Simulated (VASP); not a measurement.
```
H
1.0
     2.69389    0.00000    0.00000
     0.00000    2.69389    0.00000
     0.00000    0.00000    0.99687
H
1
Direct
  0.00000 0.00000 0.50000
```

Space group P4/mmm; a structure from a database of computed crystals, not necessarily the ambient phase; changed on purpose from its base cell (functional PBEsol, strained and moved within the space group).

These are results of VASP 6.6.1, Kohn-Sham DFT of a periodic cell, PBEsol, VASP PAW PBE potentials, recommended, not measurements.

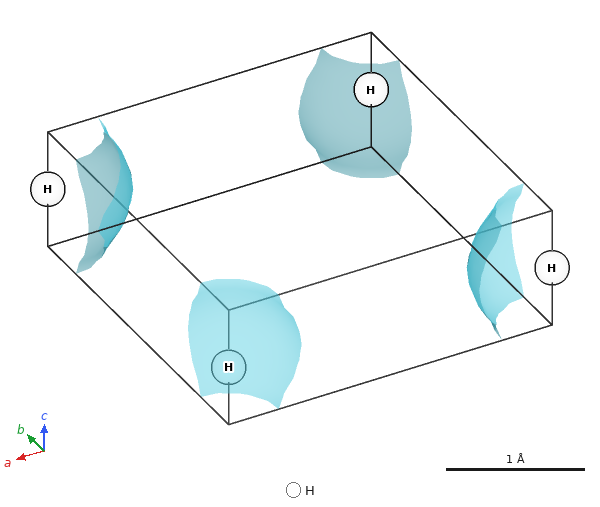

H. Isosurface of the electron localisation function at 0.9 (cyan), seen at an oblique angle. Core shells and regions of very low density are left out.

Core electrons are frozen (PAW), and the valence fields are smoothed inside the atomic spheres.

**Describe the localisation domains.**

At this value the surface marks out channels that run through the cell in one direction, counted in one cell of 1 atoms. Regions shared between cells count once. There are no localised bonds or lone pairs at this value.

Values along some short contacts:
H–H (1.00 Å): the ELF is about 0.95 at the midpoint.

Cost: the PBEsol single point behind this took 8.4 s of wall time on one MPI rank of Intel Xeon 6975P-C (Granite Rapids). Launch command: `mpirun -np 1 vasp_std > vasp.out`. The host was shared with other jobs.
